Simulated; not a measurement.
# C$_{12}$F: single-point calculation (part 1 of 3)

System: C$_{12}$F (slab, 13 atoms in the cell).
Method: DFT PBE+D3(BJ), scalar-relativistic, plane waves, PAW, PAW set soft_1, spin-polarised.

The structure derives from an entry of the Crystallography Open Database. Figures and captions count atoms from 1; the log counts them from 0 in places.

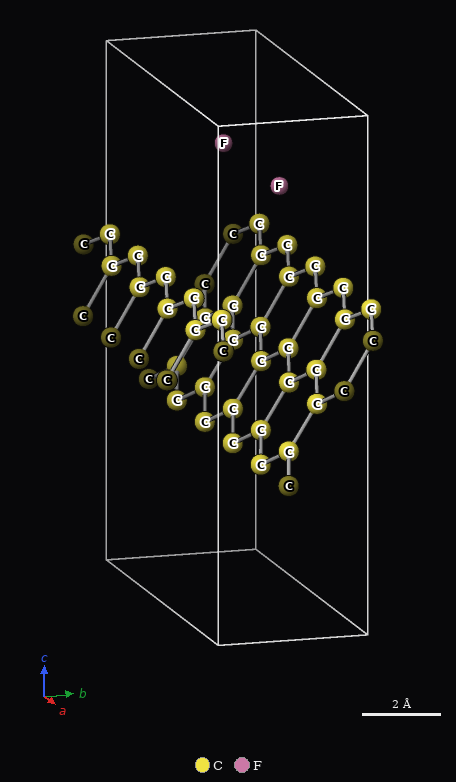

The input geometry (ball-and-stick view of the 2 × 1 repeat of the cell, with the vacuum cut short, seen slightly off an axis; neighbours outside the cell are drawn fainter). An atom can appear more than once, as a periodic image.

Input:
```yaml
crystal:
  lattice:
    - [4.9311586499, 0.0, 0.0]
    - [0.0, 4.0098697868, 0.0]
    - [0.0, 0.0, 21.5014222695]
  atoms:
    - { symbol: C, position: [0.25, 0.3776970812, 0.1860342051] }
    - { symbol: C, position: [0.75, 0.3776970812, 0.1860342051] }
    - { symbol: C, position: [0.0, 0.4720802729, 0.2140334862] }
    - { symbol: C, position: [0.5, 0.4720802729, 0.2140334862] }
    - { symbol: C, position: [0.0, 0.6609561993, 0.2700645448] }
    - { symbol: C, position: [0.5, 0.6609561993, 0.2700645448] }
    - { symbol: C, position: [0.25, 0.7503682393, 0.2976235638] }
    - { symbol: C, position: [0.75, 0.7503682393, 0.2976235638] }
    - { symbol: C, position: [0.25, 0.9412923823, 0.3569251107] }
    - { symbol: C, position: [0.75, 0.9412923823, 0.3569251107] }
    - { symbol: C, position: [0.0, 0.0234307025, 0.3814362681] }
    - { symbol: C, position: [0.5, 0.0234307025, 0.3814362681] }
    - { symbol: F, position: [0.25, 0.6900973691, 0.4977076463], spin: 1.0 }
basis:
  ecutwfc: 420
kpoints:
  mp_grid: { grid: [6, 7, 1] }
hamiltonian:
  xc: pbe
  pseudopotentials: { kind: paw, paw: { folder: soft_1 } }
  dispersion: d3bj
scf:
  occupations: { method: gaussian, width: 0.05 }
output:
  forces: true
  eigenvalues: true
  populations: true
magnetization:
  spin_polarized: true
efield:
  axis: 3
  dipole_correction: true
  ramp_width: 0.04
```

Run on 2 threads of Intel Xeon (Granite Rapids), 32 GiB of memory available, shared host.

Command:
```bash
dft run input.yaml --threads 2 --pin off --max-ram 6144MiB --backend cpu --events-out ev --progress --plain --runs-dir out
```

What the program printed:
```
Engine: dft, x86_64-unknown-linux-gnu
Pseudopotentials: kind: paw
Pseudopotential: C, paw, valence charge 4, recommended cutoff 420 eV (normal), [file]
Pseudopotential: F, paw, valence charge 7, recommended cutoff 420 eV (normal), [file]
Functional definition: PBE
  parameter kappa = 0.804
  parameter beta = 0.06672455060314922
  exchange = pbe_x(kappa = kappa, mu = beta*pi^2/3)
  correlation = pbe_c(beta = beta)
Crystal: 13 atoms, lattice volume = 425.154 Å³
Basis set: ecut = 420 eV, 8347 PW (Γ), exchange–correlation on 72×54×288 points (8 copies of the dense FFT grid, shifted against one another)
Bands: 41, of which v1, the nominal top of the filled ones, is band 28 counted from 1 (27 counted from 0)
Symmetry: 2 space group operations
k-points: 16 of 42 (time reversal used)
Non-local potential: C, projectors of the file, l = 0: 2, l = 1: 2, l = 2: 1
Non-local potential: F, projectors of the file, l = 0: 2, l = 1: 2, l = 2: 1
PAW form: soft (Blöchl's): semilocal exchange-correlation on the pseudo side does not see the compensation charge
PAW one-centre angular grid: C, 110 points (default); XC on 64 Gauss nodes
PAW one-centre angular grid: F, 110 points (default); XC on 64 Gauss nodes
Starting moments: Σ|m| = 1 μB on 1 of 13 sites
Initial wavefunctions: pseudopotential atomic-orbital guess
Functional: x = pbe(κ = 0.804, μ = 0.2195149727645171), c = pbe(β = 0.06672455060314922)
```

Run time: the PBE+D3(BJ) single point behind this (13 atoms in its input) took 33 s (wall time) on 2 threads of Intel Xeon 6975P-C (Granite Rapids). The machine was shared, and the program was a development build.
